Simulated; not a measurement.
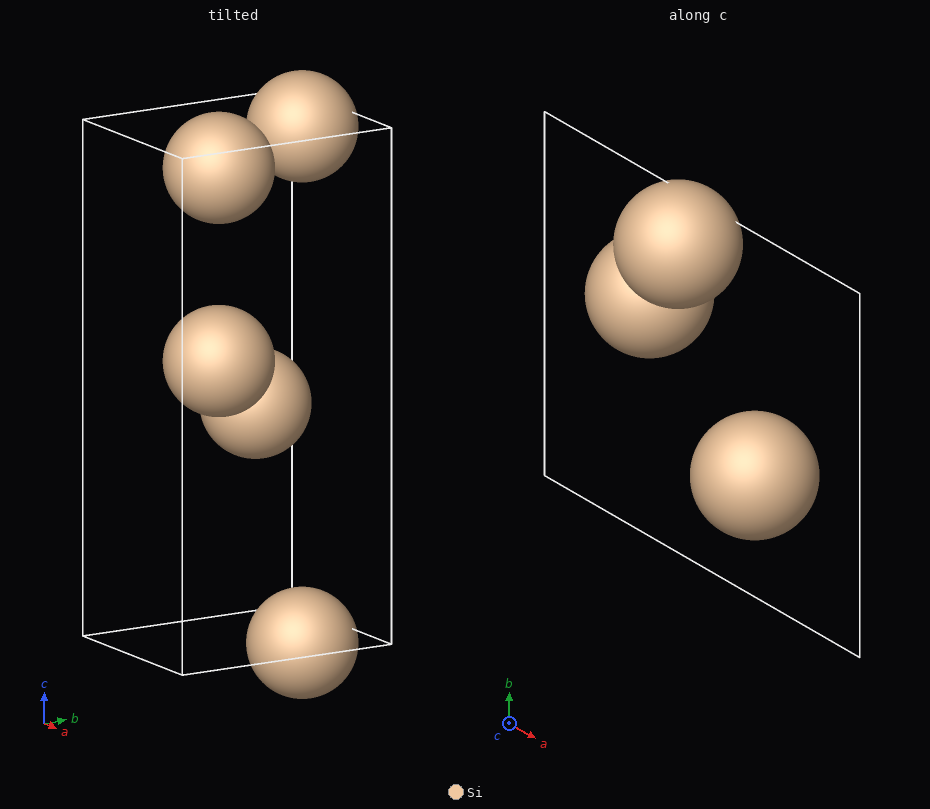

The image is a spheres-only drawing of a crystal, viewed slightly off an axis and along the c axis. The edges of the simulation cell are marked.

The calculation's input:
```yaml
crystal:
  lattice:
    - [3.8313174605, 0.0, 0.0]
    - [-1.9156587303, 3.3180182508, 0.0]
    - [0.0, 0.0, 6.3326220002]
  atoms:
    - { symbol: Si, position: [0.4237487492, 0.8474974984, -0.0317379837] }
    - { symbol: Si, position: [0.6666666667, 0.3333333333, 0.5630095] }
    - { symbol: Si, position: [0.3333333333, 0.6666666667, 0.4369905] }
    - { symbol: Si, position: [0.6666666667, 0.3333333333, 0.9369905] }
basis:
  ecutwfc: 420
kpoints:
  mp_grid: { grid: [12, 12, 6] }
hamiltonian:
  xc: lda
scf:
  occupations: { method: gaussian, width: 0.03 }
output:
  forces: true
  stress: true
  eigenvalues: true
```
Run as:
```sh
dft run input.yaml --threads 1 --pin off --max-ram 2560MiB --backend cpu --events-out ev --progress --plain --runs-dir out
```

The numbers come from an electronic-structure code, DFT LDA, scalar-relativistic, plane waves, PAW, using a kinetic-energy cutoff of 420 eV, a 12×12×6 grid in reciprocal space, Gaussian smearing of 0.03 eV, no spin polarisation.

> Classify it as metallic or gapped, with the value.

No gap: in this calculation bands cross the Fermi level.

> What pressure does the cell stand under at this volume?

The computed pressure is 22.6 GPa (compressed: it would expand). The stress isn't hydrostatic: its largest component is 77.7 GPa in size.

Provenance: a structure listed in the Materials Project. The cell was then strained or its atoms displaced on purpose. The program was used for an electronic-structure calculation on it.

At this level of theory the cell isn't at rest (compressed, at 23 GPa and force components up to 27.8 eV/Å), so its distances can differ from those at equilibrium, the more so the softer the solid.

The LDA single point behind this (4 atoms in its input) took 18 s of wall time on one thread of Intel Xeon Platinum 8488C (Sapphire Rapids), with a peak memory of 0.57 GiB. The host was shared, so the time is rough. The program was a development build.
